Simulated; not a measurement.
**Band-structure calculation, with input and output: Ga₂O₃ (part 2 of 2)**

Ga₂O₃ (C2/m, 10 atoms in the cell); DFT PBE, spin-orbit coupling, plane waves, PAW; cutoff 420 eV, 10×10×6 k-mesh, Gaussian smearing of 0.02 eV. The structure derives from an entry of the Crystallography Open Database.

Geometry of the input (Å; fractional positions):
```
6.2274  -1.5418  0.0115
6.2274  1.5418  0.0115
-1.4027  0.0000  5.7077
Ga 0.0899  0.0899  0.7947
Ga 0.9101  0.9101  0.2053
Ga 0.6585  0.6585  0.3142
Ga 0.3415  0.3415  0.6858
O  0.1635  0.1635  0.1092
O  0.8365  0.8365  0.8908
O  0.1737  0.1737  0.5644
O  0.8263  0.8263  0.4356
O  0.4960  0.4960  0.2567
O  0.5040  0.5040  0.7433
```

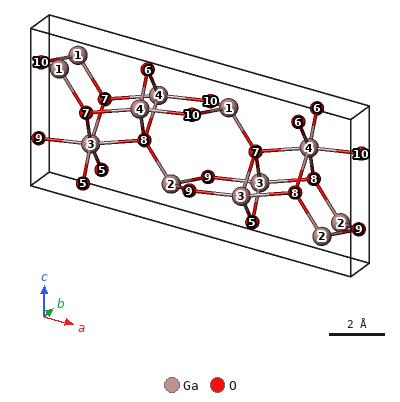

Figure 1. The structure (ball-and-stick view of the cell 2 times as large as that of the calculation, set on its symmetry axes, seen slightly off an axis; atoms are numbered from 1 in the order of the input).

Log, continued
```
SCF iter   1: F=—  HF=-18542.668663 eV  |F-HF|=—  |Δ(HF+E_count)|=         —  Δρ=1.08e-1  dr2=6.37e0  dr2_m=0.00e0 (ungated)  ethr=3.10e-3  |M|=0.00e0 ∫|m|=0.00e0 μB  |m|>n=0.0e0 m-floor=0.0e0 τ_xc=0.0e0  β_m=0.30  ⟨swp⟩=5.7  Hψ=39674  notcnv=0  defer=194
preconditioner: auto → Resta (q_TF=auto, 2.630 Å⁻¹)  ε∞=4.2  [insulator: Δε(μ)=2.488 eV  Ē_g=18.505 eV  σ=0.020 eV  W_gap=1.00  n_scr=34 (ndim 8)  ℏωp=33.3 eV  f_vac=0.000  D(μ)=0.00/eV (n_scr^D=0)  ε∞_Penn≈4.2]
spin=Noncollinear: Resta preconditioning applied to the charge; magnetization (m_x, m_y, m_z) channels mix plain (no charge-response kernel on spin).
SCF iter   2: F=—  HF=-18541.322351 eV  |F-HF|=—  |Δ(HF+E_count)|=    1.35e0  Δρ=6.98e-2  dr2=2.60e0  dr2_m=0.00e0 (ungated)  ethr=3.10e-3  |M|=0.00e0 ∫|m|=0.00e0 μB  |m|>n=0.0e0 m-floor=0.0e0 τ_xc=0.0e0  β_m=0.54  ⟨swp⟩=3.0  Hψ=18712  notcnv=0  defer=2270
SCF iter   3: F=—  HF=-18540.456052 eV  |F-HF|=—  |Δ(HF+E_count)|=   8.66e-1  Δρ=1.64e-2  dr2=1.91e-1  dr2_m=0.00e0 (ungated)  ethr=2.95e-3  |M|=0.00e0 ∫|m|=0.00e0 μB  |m|>n=0.0e0 m-floor=0.0e0 τ_xc=0.0e0  β_m=0.60  ⟨swp⟩=2.9  Hψ=15686  notcnv=0  defer=2270
SCF iter   4: F=—  HF=-18540.429000 eV  |F-HF|=—  |Δ(HF+E_count)|=   2.71e-2  Δρ=4.19e-3  dr2=1.59e-2  dr2_m=0.00e0 (ungated)  ethr=2.17e-4  |M|=0.00e0 ∫|m|=0.00e0 μB  |m|>n=0.0e0 m-floor=0.0e0 τ_xc=0.0e0  β_m=0.80  ⟨swp⟩=2.0  Hψ=15828  notcnv=0  defer=2270
SCF iter   5: F=—  HF=-18540.444237 eV  |F-HF|=—  |Δ(HF+E_count)|=   1.52e-2  Δρ=2.92e-3  dr2=6.81e-3  dr2_m=0.00e0 (ungated)  ethr=1.80e-5  |M|=0.00e0 ∫|m|=0.00e0 μB  |m|>n=0.0e0 m-floor=0.0e0 τ_xc=0.0e0  β_m=0.73  ⟨swp⟩=2.0  Hψ=16542  notcnv=0  defer=2270
SCF iter   6: F=—  HF=-18540.443845 eV  |F-HF|=—  |Δ(HF+E_count)|=   3.92e-4  Δρ=3.83e-4  dr2=1.35e-4  dr2_m=0.00e0 (ungated)  ethr=7.74e-6  |M|=0.00e0 ∫|m|=0.00e0 μB  |m|>n=0.0e0 m-floor=0.0e0 τ_xc=0.0e0  β_m=0.86  ⟨swp⟩=2.0  Hψ=16592  notcnv=0  defer=2268
SCF iter   7: F=—  HF=-18540.444128 eV  |F-HF|=—  |Δ(HF+E_count)|=   2.84e-4  Δρ=1.98e-4  dr2=3.47e-5  dr2_m=0.00e0 (ungated)  ethr=1.53e-7  |M|=0.00e0 ∫|m|=0.00e0 μB  |m|>n=0.0e0 m-floor=0.0e0 τ_xc=0.0e0  β_m=0.79  ⟨swp⟩=2.0  Hψ=16042  notcnv=0  defer=2268
SCF iter   8: F=—  HF=-18540.444067 eV  |F-HF|=—  |Δ(HF+E_count)|=   6.15e-5  Δρ=9.21e-5  dr2=8.24e-6  dr2_m=0.00e0 (ungated)  ethr=3.94e-8  |M|=0.00e0 ∫|m|=0.00e0 μB  |m|>n=0.0e0 m-floor=0.0e0 τ_xc=0.0e0  β_m=0.71  ⟨swp⟩=2.0  Hψ=15767  notcnv=0  defer=2268
SCF iter   9: F=—  HF=-18540.444068 eV  |F-HF|=—  |Δ(HF+E_count)|=   7.68e-7  Δρ=2.78e-5  dr2=8.87e-7  dr2_m=0.00e0 (ungated)  ethr=9.36e-9  |M|=0.00e0 ∫|m|=0.00e0 μB  |m|>n=0.0e0 m-floor=0.0e0 τ_xc=0.0e0  β_m=0.86  ⟨swp⟩=2.0  Hψ=14595  notcnv=0  defer=2268
SCF iter  10: F=-18540.444068 eV  HF=-18540.444068 eV  |F-HF|=1.54e-8  |Δ(HF+E_count)|=   6.26e-7  Δρ=8.25e-6  dr2=6.87e-8  dr2_m=0.00e0 (ungated)  ethr=1.14e-10  |M|=0.00e0 ∫|m|=0.00e0 μB  |m|>n=0.0e0 m-floor=0.0e0 τ_xc=0.0e0  ⟨swp⟩=12.8  Hψ=72443  notcnv=0
SCF 1 converged in 10 iterations: F = -18540.444068 eV  dr2 = 6.87e-8
  greatest PAW one-centre occupation: 0.997 electrons in one spin orbital (limit 2), on the Ga atom at site 3 (counted from 0), in its partial waves of l = 2
NSCF: frozen V_eff on 94 k-points
SCF converged after 10 iterations
Magnetization: |M| = 0.0000 μB,  M = (+0.0000, +0.0000, +0.0000) μB
Absolute magnetization: 0.0000 μB (∫|m|)
  site 0: m = (+0.0000, +0.0000, +0.0000) μB, |m| = 0.0000 μB  (R = 0.77 Å)
  site 1: m = (+0.0000, +0.0000, +0.0000) μB, |m| = 0.0000 μB  (R = 0.77 Å)
  site 2: m = (+0.0000, +0.0000, +0.0000) μB, |m| = 0.0000 μB  (R = 0.81 Å)
  site 3: m = (+0.0000, +0.0000, +0.0000) μB, |m| = 0.0000 μB  (R = 0.81 Å)
  site 4: m = (+0.0000, +0.0000, +0.0000) μB, |m| = 0.0000 μB  (R = 0.77 Å)
  site 5: m = (+0.0000, +0.0000, +0.0000) μB, |m| = 0.0000 μB  (R = 0.77 Å)
  site 6: m = (+0.0000, +0.0000, +0.0000) μB, |m| = 0.0000 μB  (R = 0.78 Å)
  site 7: m = (+0.0000, +0.0000, +0.0000) μB, |m| = 0.0000 μB  (R = 0.78 Å)
  site 8: m = (+0.0000, +0.0000, +0.0000) μB, |m| = 0.0000 μB  (R = 0.77 Å)
  site 9: m = (+0.0000, +0.0000, +0.0000) μB, |m| = 0.0000 μB  (R = 0.77 Å)
Free energy (F): -18540.444068 eV
Harris-Foulkes:  -18540.444068 eV  (|F-HF|=1.54e-8)
Internal energy: -18540.444068 eV  (E = F + TS)
E sigma→0 (E₀):  -18540.444068 eV
Fermi energy:    8.563147 eV
--- Per-component energies (eV) ---
  E_band       = -146.442750
  E_kinetic    = 1514.217203
  E_local      = -9271.550727  (includes V_loc(G=0)·N_el)
  E_nonlocal   = 2020.696574
  E_hartree    = 4150.926737
  E_xc         = -710.618314
  E_vxc        = -787.676601  (∫ρ·V_xc dr)
  E_paw        = -8943.059991  (= ΣΔE_a)
  E_vpaw       = -1923.993862  (= ΣTr[D̂ρ^β])
  E_aug_tail   = 0.014301  (compensation charges beyond the density's cutoff)
  E_ewald      = -7301.069853
  E_smearing   = -0.000000  (= −TS)
  E_closure    = 0.000000  (closes the sum)
  Σ components = -18540.444068   (vs F -18540.444068, Δ=0.00e0)
--- Forces (eV/Å), atoms counted from 1 ---
  atom   1  Ga    -0.00103837     0.00000000     0.00107785
  atom   2  Ga     0.00103837    -0.00000000    -0.00107785
  atom   3  Ga    -0.00089612     0.00000000    -0.00327490
  atom   4  Ga     0.00089612    -0.00000000     0.00327490
  atom   5  O     -0.00002684    -0.00000000     0.00087972
  atom   6  O      0.00002684     0.00000000    -0.00087972
  atom   7  O      0.00026337     0.00000000    -0.00009408
  atom   8  O     -0.00026337    -0.00000000     0.00009408
  atom   9  O     -0.00014545     0.00000000     0.00095848
  atom  10  O      0.00014545    -0.00000000    -0.00095848
  max |Σ_I F_I| component: 1.90e-19 eV/Å
--- Stress (GPa, compression-positive) ---
       -0.002357       0.000000      -0.000521
        0.000000      -0.019461      -0.000000
       -0.000521      -0.000000      -0.005968
  P = ⅓ Tr σ = -0.0093 GPa (-0.093 kbar)
--- Band table (eV; the first three rows and the last of 172) ---
  k-point 0: bands = ["-11.0507", "-11.0507", "-10.0036", "-10.0036", "-9.9751", "-9.9751", "-9.8718", "-9.8718", "-9.4275", "-9.4275", "-9.4253", "-9.4253", "-5.6155", "-5.6155", "-5.5860", "-5.5860", "-5.4764", "-5.4764", "-5.4556", "-5.4556", "-5.3836", "-5.3836", "-5.2669", "-5.2669", "-5.2629", "-5.2629", "-5.2145", "-5.2145", "-5.1503", "-5.1503", "-5.1479", "-5.1479", "-5.0652", "-5.0652", "-5.0436", "-5.0436", "-4.9561", "-4.9561", "-4.8937", "-4.8937", "-4.8759", "-4.8759", "-4.8542", "-4.8542", "-4.8306", "-4.8306", "-4.7267", "-4.7267", "-4.6174", "-4.6174", "-4.5709", "-4.5709", "0.7449", "0.7449", "1.7804", "1.7804", "2.8630", "2.8630", "3.5592", "3.5592", "4.1792", "4.1792", "4.9745", "4.9745", "5.1068", "5.1068", "5.4199", "5.4199", "5.6389", "5.6389", "5.6976", "5.6976", "5.9651", "5.9651", "6.0115", "6.0115", "6.5828", "6.5828", "6.8603", "6.8603", "6.9004", "6.9004", "7.0917", "7.0917", "7.2718", "7.2718", "7.5366", "7.5366", "9.5686", "9.5686", "12.9319", "12.9319", "13.8489", "13.8489", "14.0223", "14.0223", "15.1123", "15.1123", "15.9684", "15.9684", "16.5544", "16.5544", "16.7702", "16.7702", "18.5415", "18.5415", "19.5398", "19.5398"]
  k-point 1: bands = ["-11.0041", "-11.0041", "-10.0921", "-10.0921", "-9.9840", "-9.9840", "-9.8253", "-9.8253", "-9.4700", "-9.4700", "-9.3944", "-9.3944", "-5.6162", "-5.6162", "-5.5840", "-5.5840", "-5.4924", "-5.4924", "-5.4471", "-5.4471", "-5.3805", "-5.3805", "-5.3095", "-5.3095", "-5.2526", "-5.2526", "-5.2035", "-5.2035", "-5.1529", "-5.1529", "-5.1386", "-5.1386", "-5.0683", "-5.0683", "-5.0466", "-5.0466", "-4.9610", "-4.9610", "-4.9050", "-4.9050", "-4.8705", "-4.8705", "-4.8611", "-4.8611", "-4.8298", "-4.8298", "-4.7184", "-4.7184", "-4.6690", "-4.6690", "-4.4800", "-4.4800", "0.8610", "0.8610", "1.9198", "1.9198", "2.7302", "2.7302", "3.5787", "3.5787", "4.2299", "4.2299", "4.9755", "4.9755", "5.2095", "5.2095", "5.3685", "5.3685", "5.5848", "5.5848", "5.6328", "5.6328", "5.8795", "5.8795", "5.9697", "5.9697", "6.4592", "6.4592", "6.9072", "6.9072", "6.9160", "6.9160", "6.9246", "6.9246", "7.2364", "7.2364", "7.3194", "7.3194", "10.0666", "10.0666", "13.0590", "13.0590", "13.6978", "13.6978", "14.1179", "14.1179", "14.9571", "14.9571", "16.0965", "16.0965", "16.3447", "16.3447", "16.9595", "16.9595", "18.7814", "18.7814", "19.5669", "19.5669"]
  k-point 2: bands = ["-10.8832", "-10.8832", "-10.2707", "-10.2707", "-9.9957", "-9.9957", "-9.7575", "-9.7575", "-9.5030", "-9.5030", "-9.3920", "-9.3920", "-5.6151", "-5.6151", "-5.5913", "-5.5913", "-5.4937", "-5.4937", "-5.4434", "-5.4434", "-5.3832", "-5.3832", "-5.3608", "-5.3608", "-5.2484", "-5.2484", "-5.1970", "-5.1970", "-5.1532", "-5.1532", "-5.1249", "-5.1249", "-5.0717", "-5.0717", "-5.0601", "-5.0601", "-4.9569", "-4.9569", "-4.9187", "-4.9187", "-4.8874", "-4.8874", "-4.8494", "-4.8494", "-4.8242", "-4.8242", "-4.7413", "-4.7413", "-4.6739", "-4.6739", "-4.3812", "-4.3812", "1.1941", "1.1941", "2.1203", "2.1203", "2.5335", "2.5335", "3.5298", "3.5298", "4.3791", "4.3791", "5.0025", "5.0025", "5.0374", "5.0374", "5.3993", "5.3993", "5.5044", "5.5044", "5.6327", "5.6327", "5.7201", "5.7201", "6.0106", "6.0106", "6.2194", "6.2194", "6.4354", "6.4354", "6.9216", "6.9216", "6.9964", "6.9964", "7.0416", "7.0416", "7.2789", "7.2789", "11.0185", "11.0185", "12.8616", "12.8616", "13.6724", "13.6724", "14.2678", "14.2678", "14.9671", "14.9671", "15.5426", "15.5426", "16.8575", "16.8575", "17.1096", "17.1096", "19.0105", "19.0105", "19.1846", "19.1846"]
  k-point 171: bands = ["-10.6705", "-10.6705", "-10.3069", "-10.3069", "-10.1484", "-10.1484", "-9.8401", "-9.8401", "-9.5550", "-9.5550", "-9.3388", "-9.3388", "-5.6103", "-5.6103", "-5.6065", "-5.6065", "-5.5149", "-5.5149", "-5.4945", "-5.4945", "-5.4242", "-5.4242", "-5.3904", "-5.3904", "-5.2428", "-5.2428", "-5.1991", "-5.1991", "-5.1526", "-5.1526", "-5.1212", "-5.1212", "-5.0813", "-5.0813", "-5.0662", "-5.0662", "-4.9693", "-4.9693", "-4.9617", "-4.9617", "-4.9153", "-4.9153", "-4.8917", "-4.8917", "-4.8489", "-4.8489", "-4.7813", "-4.7813", "-4.3675", "-4.3675", "-4.2274", "-4.2274", "2.0216", "2.0216", "2.2714", "2.2714", "2.4588", "2.4588", "2.9631", "2.9631", "4.0793", "4.0793", "4.5367", "4.5367", "4.7608", "4.7608", "4.9903", "4.9903", "5.2027", "5.2027", "5.4946", "5.4946", "5.7658", "5.7658", "6.3454", "6.3454", "6.6409", "6.6409", "6.8529", "6.8529", "6.9214", "6.9214", "6.9233", "6.9233", "6.9736", "6.9736", "7.5472", "7.5472", "12.3147", "12.3147", "12.5398", "12.5398", "13.3794", "13.3794", "13.6634", "13.6634", "14.3692", "14.3692", "15.0169", "15.0169", "17.0610", "17.0610", "17.4365", "17.4365", "18.9505", "18.9505", "19.2979", "19.2979"]
--- Löwdin populations: 10 sites ---
  site symbol       q [e]
     0     Ga     11.9570
     1     Ga     11.9570
     2     Ga     11.9833
     3     Ga     11.9833
     4      O      6.6527
     5      O      6.6527
     6      O      6.6271
     7      O      6.6271
     8      O      6.6470
     9      O      6.6470
  spilling = 0.003020 (of n_electrons = 88.000000)
```

File populations.tsv
```
# site	symbol	l	j	q
# orbitals = lowdin
# n_electrons = 88.000000
# spilling = 0.003020
0	Ga	0_4S	0.5	0.753613
0	Ga	1_4P	0.5	0.413462
0	Ga	1_4P	1.5	0.807149
0	Ga	2_3D	1.5	3.993401
0	Ga	2_3D	2.5	5.989358
1	Ga	0_4S	0.5	0.753613
1	Ga	1_4P	0.5	0.413462
1	Ga	1_4P	1.5	0.807149
1	Ga	2_3D	1.5	3.993401
1	Ga	2_3D	2.5	5.989358
2	Ga	0_4S	0.5	0.739831
2	Ga	1_4P	0.5	0.422570
2	Ga	1_4P	1.5	0.828638
2	Ga	2_3D	1.5	3.997000
2	Ga	2_3D	2.5	5.995258
3	Ga	0_4S	0.5	0.739831
3	Ga	1_4P	0.5	0.422570
3	Ga	1_4P	1.5	0.828638
3	Ga	2_3D	1.5	3.997000
3	Ga	2_3D	2.5	5.995258
4	O	0_2S	0.5	1.662377
4	O	1_2P	0.5	1.666460
4	O	1_2P	1.5	3.323892
5	O	0_2S	0.5	1.662377
5	O	1_2P	0.5	1.666460
5	O	1_2P	1.5	3.323892
6	O	0_2S	0.5	1.676946
6	O	1_2P	0.5	1.652862
6	O	1_2P	1.5	3.297331
7	O	0_2S	0.5	1.676946
7	O	1_2P	0.5	1.652862
7	O	1_2P	1.5	3.297331
8	O	0_2S	0.5	1.641769
8	O	1_2P	0.5	1.671528
8	O	1_2P	1.5	3.333674
9	O	0_2S	0.5	1.641769
9	O	1_2P	0.5	1.671528
9	O	1_2P	1.5	3.333674
```

Summary

- outcome: converged
- space group (tolerance 0.01 Å): C2/m (12)
- electrons treated: 88
- free energy: −18540.4441 eV
- Fermi energy: 8.563 eV
- gap on the k-point mesh: 2.01 eV
- gap on the band path: 2.01 eV
- net moment of the cell: 0.00 μB
- integrated absolute moment: 0.00 μB
- pressure: −0.01 GPa
- largest force (length of the vector): 0.003 eV/Å
- hardware: 2 threads of Arm Neoverse V2, 24 GiB of memory available, shared host
- wall time: 6.9 min (CPU time 14 min)
- peak memory: 2.7 GiB
